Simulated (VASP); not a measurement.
## NbRu: a changed input and its effect

System: NbRu (2 atoms in the cell).
Method of run 1: Kohn-Sham DFT of a periodic cell, r2SCAN with D3(BJ), VASP PAW PBE potentials, recommended, no spin polarisation (VASP 6.6.1).

The structure derives from an entry of the Crystallography Open Database. 

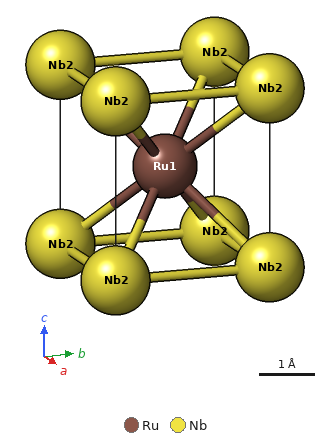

Fig. 1: The structure as given in the input (ball-and-stick view of the cell of the calculation, seen slightly off an axis; atoms are numbered from 1 in the order of the input).

### INCAR, run 1
```
SYSTEM = NbRu
ALGO     = Normal         ! electronic algorithm
EDIFF    = 1E-6           ! SCF threshold, eV
EDIFFG   = -0.005         ! ionic threshold
ENCUT    = 600            ! plane-wave cutoff, eV
IBRION   = 2              ! ionic algorithm
ISIF     = 3              ! what is computed and relaxed
ISMEAR   = -1             ! smearing method
IVDW     = 12             ! dispersion correction
LASPH    = .TRUE.         ! aspherical terms in the spheres
LCHARG   = .FALSE.        ! write CHGCAR
LMIXTAU  = .TRUE.       
LREAL    = .FALSE.        ! projectors in reciprocal space
LWAVE    = .FALSE.        ! write WAVECAR
METAGGA  = R2SCAN         ! meta-GGA
NELM     = 80             ! most SCF steps
NSW      = 40             ! ionic steps
PREC     = Accurate       ! precision mode
SIGMA    = 0.05           ! smearing width, eV
VDW_A1   = 0.49484001   
VDW_A2   = 5.73083694   
VDW_S6   = 1.0          
VDW_S8   = 0.78981345
```

### KPOINTS, run 1
```
k-points
0
G
  9 9 8
  0 0 0
```

### POSCAR, run 1
```
NbRu
1.0
    3.0000000000      0.0000000000      0.0000000000
    0.0000000000      3.0000000000      0.0000000000
    0.0000000000      0.0000000000      3.3800000000
Ru Nb
1 1
Direct
    0.5000000000      0.5000000000      0.5000000000
    0.0000000000      0.0000000000      0.0000000000
```

Launched with:
```bash
cat potpaw_PBE.64/Ru_pv/POTCAR potpaw_PBE.64/Nb_sv/POTCAR > POTCAR
mpirun -np 1 vasp_std > vasp.out
```

Hardware: 1 thread of Intel Xeon (Sapphire Rapids), 288 GiB of memory available, shared host.

### OSZICAR and lines of OUTCAR (run 1)
```
N       E                     dE             d eps       ncg     rms          rms(c)
DAV:   1     0.296995218565E+03    0.29700E+03   -0.17906E+04  2550   0.192E+03
DAV:   2    -0.484484608574E+02   -0.34544E+03   -0.34228E+03  3029   0.634E+02
DAV:   3    -0.620320516537E+02   -0.13584E+02   -0.13342E+02  4178   0.111E+02
DAV:   4    -0.626219166427E+02   -0.58986E+00   -0.58118E+00  3466   0.190E+01
DAV:   5    -0.626511659404E+02   -0.29249E-01   -0.29156E-01  4206   0.336E+00    0.180E+01
DAV:   6    -0.508838440671E+02    0.11767E+02   -0.11515E+01  3322   0.387E+01    0.363E+00
DAV:   7    -0.506649531817E+02    0.21889E+00   -0.49273E+00  4201   0.158E+01    0.395E+00
[...]
       N       E                     dE             d eps       ncg     rms          rms(c)
DAV:   1    -0.507398232621E+02   -0.97377E-03   -0.87937E-03  2550   0.122E+00    0.158E-01
DAV:   2    -0.507398045011E+02    0.18761E-04   -0.62638E-03  3088   0.544E-01    0.137E-01
DAV:   3    -0.507394873417E+02    0.31716E-03   -0.23653E-03  3748   0.317E-01    0.315E-02
DAV:   4    -0.507394749669E+02    0.12375E-04   -0.15753E-04  3872   0.115E-01    0.158E-02
DAV:   5    -0.507394758158E+02   -0.84889E-06   -0.14006E-05  3437   0.317E-02    0.864E-03
DAV:   6    -0.507394752451E+02    0.57072E-06   -0.18611E-05  4148   0.306E-02    0.642E-03
DAV:   7    -0.507394765321E+02   -0.12870E-05   -0.34552E-06  2098   0.167E-02    0.288E-03
DAV:   8    -0.507394765293E+02    0.28149E-08   -0.45011E-07  1281   0.717E-03
  10 F= -.51385856E+02 E0= -.51375177E+02  d E =-.739909E-05
[... from OUTCAR:]
  energy without entropy =      -50.71811760  energy(sigma->0) =      -50.72879706
 E-fermi :  12.7093     XC(G=0): -14.4862     alpha+bet :-19.8400
  external pressure =        0.07 kB  Pullay stress =        0.00 kB
  free  energy   TOTEN  =       -51.3858560937 eV
  energy  without entropy=      -51.3644971611  energy(sigma->0) =      -51.37517663
```

The input of run 2 differs as follows (lines with − go, lines with + come):
```diff
-IVDW     = 12             ! dispersion correction
+IVDW     = 13             ! dispersion correction
-VDW_A1   = 0.49484001   
-VDW_A2   = 5.73083694   
+VDW_A1   = 0.51559235   
+VDW_A2   = 5.77342911   
-VDW_S8   = 0.78981345    
+VDW_S8   = 0.6018749
```

How does run 2 compare with run 1?

The total energies belong to different models, so their difference says nothing on which is more stable or more accurate. The volume per atom goes from 15.59 to 15.72 Å³. The SCF takes 94 iterations over all geometry steps against 91.

### OSZICAR and lines of OUTCAR (run 2)
```
N       E                     dE             d eps       ncg     rms          rms(c)
DAV:   1     0.296995218565E+03    0.29700E+03   -0.17906E+04  2550   0.192E+03
DAV:   2    -0.484484608574E+02   -0.34544E+03   -0.34228E+03  3029   0.634E+02
DAV:   3    -0.620320516537E+02   -0.13584E+02   -0.13342E+02  4178   0.111E+02
DAV:   4    -0.626219166427E+02   -0.58986E+00   -0.58118E+00  3466   0.190E+01
DAV:   5    -0.626511659404E+02   -0.29249E-01   -0.29156E-01  4206   0.336E+00    0.180E+01
DAV:   6    -0.508838440671E+02    0.11767E+02   -0.11515E+01  3322   0.387E+01    0.363E+00
DAV:   7    -0.506649531817E+02    0.21889E+00   -0.49273E+00  4201   0.158E+01    0.395E+00
[...]
DAV:   3    -0.507431299637E+02    0.23057E-03   -0.17152E-03  3740   0.268E-01    0.263E-02
DAV:   4    -0.507431213240E+02    0.86397E-05   -0.11037E-04  3872   0.957E-02    0.130E-02
DAV:   5    -0.507431217645E+02   -0.44046E-06   -0.95932E-06  3318   0.262E-02
  10 F= -.51019424E+02 E0= -.51008574E+02  d E =-.480016E-05
       N       E                     dE             d eps       ncg     rms          rms(c)
DAV:   1    -0.507431505062E+02   -0.29182E-04   -0.12918E-04  2567   0.136E-01    0.201E-02
DAV:   2    -0.507431534252E+02   -0.29190E-05   -0.14251E-04  2834   0.783E-02    0.207E-02
DAV:   3    -0.507431464806E+02    0.69447E-05   -0.50378E-05  3354   0.463E-02    0.233E-03
DAV:   4    -0.507431465294E+02   -0.48848E-07   -0.27809E-06  2533   0.136E-02
  11 F= -.51019424E+02 E0= -.51008568E+02  d E =-.472739E-05
[... from OUTCAR:]
  energy without entropy =      -50.72143446  energy(sigma->0) =      -50.73229049
 E-fermi :  12.5721     XC(G=0): -14.4336     alpha+bet :-19.6765
  external pressure =        0.03 kB  Pullay stress =        0.00 kB
  free  energy   TOTEN  =       -51.0194238863 eV
  energy  without entropy=      -50.9977118158  energy(sigma->0) =      -51.00856785
```

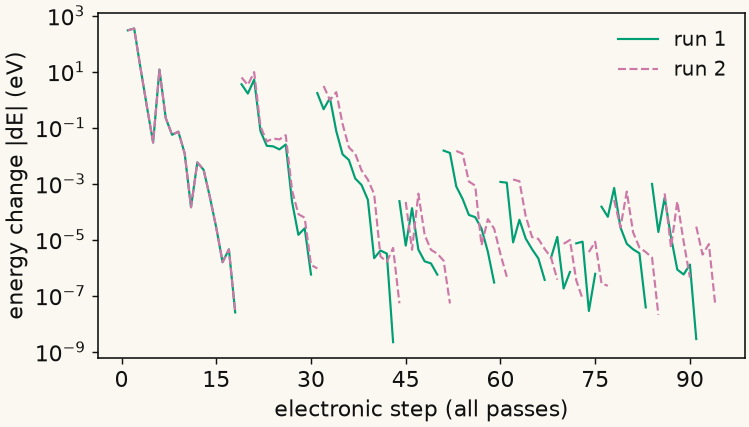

Fig. 2: Convergence of the two runs: energy change |dE| against the electronic step. A break in a curve parts two SCF passes. Run 1 takes 91 steps in all, and run 2 takes 94.

### The two runs side by side

| quantity | run 1 | run 2 |
| --- | --- | --- |
| outcome | converged | converged |
| free energy per atom (eV) | −25.6929 | −25.5097 |
| energy per atom, smearing taken to zero (eV) | −25.6876 | −25.5043 |
| gap on the mesh (eV) | 0.00 | 0.00 |
| pressure (GPa) | 0.01 | 0.00 |
| volume per atom (Å³) | 15.59 | 15.72 |
| largest force (eV/Å) | 0.000 | 0.000 |
| SCF iterations | 91 | 94 |
| irreducible k-points | 75 | 75 |

Wall times with 2 atoms in the input: r2SCAN+D4 cell relaxation, 9 min; r2SCAN+D3(BJ) cell relaxation, 9 min. They ran on one MPI rank of Intel Xeon Platinum 8488C (Sapphire Rapids). This isn't a like-for-like benchmark. The machines were shared with other jobs.
